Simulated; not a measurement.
# Calculations on Cd2Hg

Part 1: A change

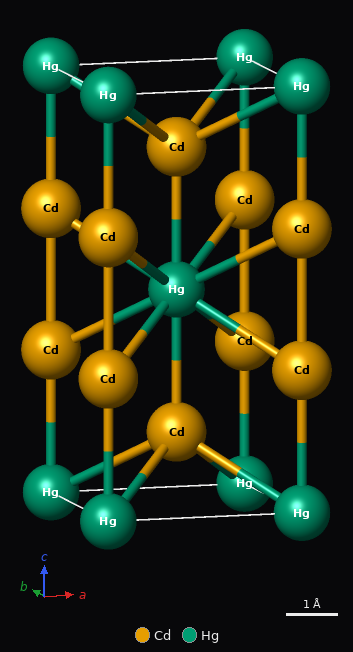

Reference structure: a symmetric starting cell of Cd$_{2}$Hg. A ball-and-stick model of the conventional cell (2 times the calculation's cell), seen slightly off an axis. Lengths and directions refer to the drawn axes.

These are results of DFT PBE, scalar-relativistic, plane waves, PAW, not measurements. Settings: plane-wave cutoff 420 eV; k-point mesh 14 × 14 × 14; occupations gaussian; smearing width 0.1 eV; no spin polarisation.

Now this is done to it. The cell is strained by −5.7 % along c and −2.7 % across it (volume −10.6 %) and atoms are displaced by up to 0.08 Å (root mean square over those that move 0.06 Å) relative to the cell: Hg 0.08 Å along +c. No relaxation follows. The starting cell wasn't computed here and needn't be at equilibrium, so the pressure needn't be due to the change alone.

Question: Predict the response.

Answer: The pressure is 12.2 GPa (not all of it need come from the change, since the unchanged cell can be under pressure at this level too). The principal stresses (compression positive) are 22.2 GPa along c and 7.2 GPa across it. The largest force is 1.5 eV/Å, on the Hg atom, along −c. The forces point straight back along the displacements (cosine −1.00). Some distances before and after: Cd–Hg 2.868 → 2.579 to 2.818 Å, Cd–Hg 3.178 → 3.027 to 3.131 Å, Cd–Cd 2.846 → 2.699 Å, Cd–Cd 3.188 → 3.077 Å. The space group (tolerance 0.01 Å) goes from I4/mmm (No. 139) to I4mm (No. 107).

Drawn alike, the variant:

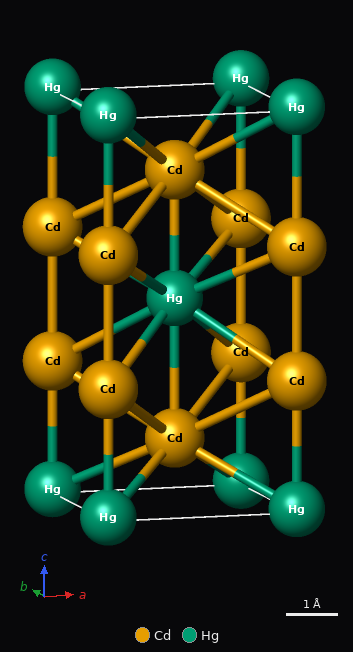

Part 2: A change

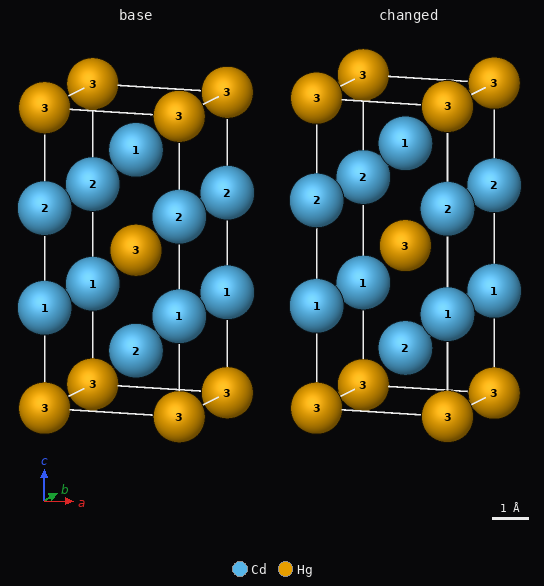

Left: a symmetric starting cell of Cd2Hg. Right: the same structure after one change, at the same scale. The picture is a spheres-only view of the conventional cell (2 times the calculation's cell), seen slightly off an axis. Lengths and directions refer to the drawn axes.

All numbers below come from DFT PBE, scalar-relativistic, plane waves, PAW. Set-up: plane-wave cutoff 420 eV; k-point mesh 14 × 14 × 14; occupations gaussian; smearing width 0.1 eV; no spin polarisation.

**What distinguishes the right structure from the left one?**

The cell is strained by +3.2 % along c and −2.8 % across it (volume −2.5 %) and the Cd atoms are displaced by 0.04 Å relative to the cell: Cd1 0.04 Å along −c. No relaxation follows. The starting cell wasn't computed here and needn't be at equilibrium, so the pressure needn't be due to the change alone.

**And its effect?**

The pressure is 2.3 GPa (not all of it need come from the change, since the unchanged cell can be under pressure at this level too). The principal stresses (compression positive) are 1.3 GPa along c and 2.8 GPa across it. The largest forces, 0.23 eV/Å, act on Cd1 and Cd2; on Cd1 it points along +c. The forces point straight back along the displacements (cosine −1.00). Near-neighbour distances before and after: Cd–Cd 2.846 → 3.012 Å, Cd–Cd 3.188 → 3.103 Å, Cd–Hg 2.868 → 2.922 Å, Cd–Hg 3.178 → 3.146 Å. The space group stays I4/mmm (No. 139).

Part 3: Distortion

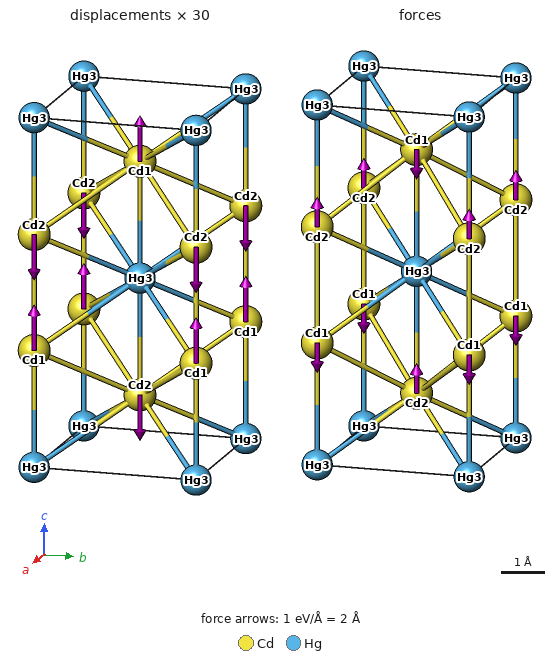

Left: a symmetric starting cell of Cd2Hg, with purple arrows for the displacements applied to it (without the part that the change of the cell carries along). Right: the displaced structure with the computed forces. Besides, the cell is strained by +2.9 % along c and −6.1 % across it (volume −9.3 %). The picture is a ball-and-stick view of the conventional cell (2 times the calculation's cell), seen from a free direction. Lengths and directions refer to the drawn axes.

Method: DFT PBE, scalar-relativistic, plane waves, PAW. (plane-wave cutoff 420 eV; k-point mesh 14 × 14 × 14; occupations gaussian; smearing width 0.1 eV; no spin polarisation)

Q: Describe the distortion and the response.

A: The Cd atoms are displaced by 0.04 Å relative to the cell: Cd1 0.04 Å along +c. No relaxation follows. The starting cell wasn't computed here and needn't be at equilibrium, so the pressure needn't be due to the change alone. The pressure is 6.9 GPa (not all of it need come from the change, since the unchanged cell can be under pressure at this level too). The principal stresses (compression positive) are 5.7 GPa along c and 7.5 GPa across it. The largest forces, 0.37 eV/Å, act on Cd1 and Cd2; on Cd1 it points along −c. The forces point straight back along the displacements (cosine −1.00). Near-neighbour distances before and after: Cd–Hg 3.178 → 3.025 Å, Cd–Hg 2.868 → 2.989 Å, Cd–Cd 3.188 → 3.092 Å, Cd–Cd 2.846 → 2.852 Å. The space group stays I4/mmm (No. 139).

Part 4: Distortion

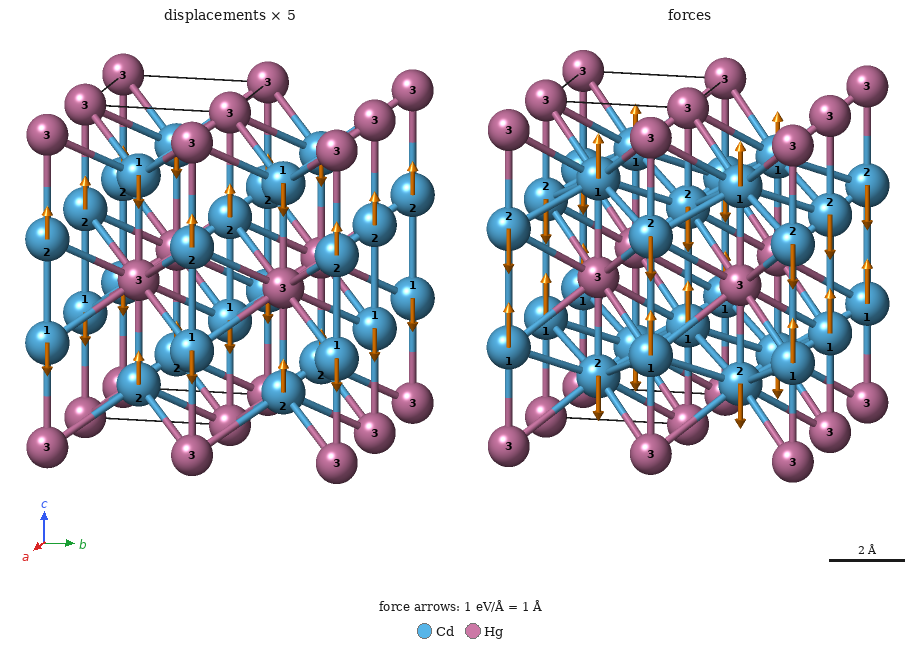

Left: a symmetric starting cell of Cd$_{2}$Hg, with orange arrows for the displacements applied to it (without the part that the change of the cell carries along). Right: the displaced structure with the computed forces. Besides, the cell is strained by +1.2 % along c and −1.8 % across it (volume −2.5 %). Style: ball-and-stick. Shown: the conventional cell (2 times the calculation's cell), repeated 2 × 2 × 1 with one cell outlined, slightly off an axis. Lengths and directions refer to the drawn axes.

All numbers below come from DFT PBE, scalar-relativistic, plane waves, PAW. (plane-wave cutoff 420 eV; k-point mesh 14 × 14 × 14; occupations gaussian; smearing width 0.1 eV; no spin polarisation)

### Describe the distortion and the response.

The Cd atoms are displaced by 0.19 Å relative to the cell: Cd1 0.19 Å along −c. No relaxation follows. The starting cell wasn't computed here and needn't be at equilibrium, so the pressure needn't be due to the change alone. The pressure is 4.8 GPa (not all of it need come from the change, since the unchanged cell can be under pressure at this level too). The principal stresses (compression positive) are 7.8 GPa along c and 3.3 GPa across it. The largest forces, 1.2 eV/Å, act on Cd1 and Cd2; on Cd2 it points along −c. The forces point straight back along the displacements (cosine −1.00). Among the bonded contacts that change: Cd–Cd 2.846 → 3.250 Å, Cd–Cd 3.188 → 2.995 Å, Cd–Hg 2.868 → 2.716 Å, Cd–Hg 3.178 → 3.228 Å. The space group stays I4/mmm (No. 139).

Time and hardware: 4 timed runs behind this (PBE single point; inputs of 3 atoms) took 29 to 53 s of wall time each, on one thread (processor not recorded). Launch command: `dft run input.yaml --threads 1 --pin off --max-ram 1331MiB --backend cpu --events-out ev --progress --plain --runs-dir out`. The program was a development build.
